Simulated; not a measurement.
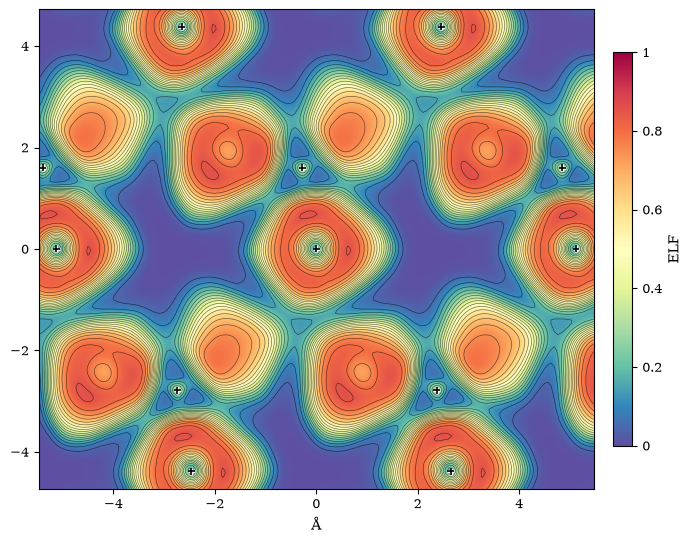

The electron localisation function on a plane through atoms (crosses mark nuclei in the plane).

These are results of DFT PBE, scalar-relativistic, plane waves, PAW, not measurements.

Candidates:
A. SiO₂, a = 7.11 Å, b = 7.11 Å, c = 7.37 Å, α = 90.00°, β = 90.00°, γ = 90.00°. Space group I-42d; a structure from a database of computed crystals, not necessarily the ambient phase.
B. GaP, a = 5.51 Å, b = 5.51 Å, c = 5.51 Å, α = 90.00°, β = 90.00°, γ = 90.00°. Space group F-43m; a structure from a database of computed crystals, not necessarily the ambient phase.
C. Hf₅NbSi₆O₂₄ (cell with a defect), a = 6.64 Å, b = 6.64 Å, c = 10.17 Å, α = 109.06°, β = 109.06°, γ = 90.00°. Spin-polarised.

**Which system is this?**

Candidate A: SiO₂ on the (111) plane of the calculation cell, which holds Si and O. Si–O (1.63 Å): the ELF peaks at about 0.85 between the atoms (a polar covalent bond).

Wall-clock times: PBE cell relaxation (2 atoms), 1.4 s; PBE single point (24 atoms), 1.7 s; PBE relaxation (36 atoms), 38 s. They ran on 8 threads of Arm Neoverse V2. This isn't a like-for-like benchmark. The hosts were shared, so the times are rough. The program was a development build.
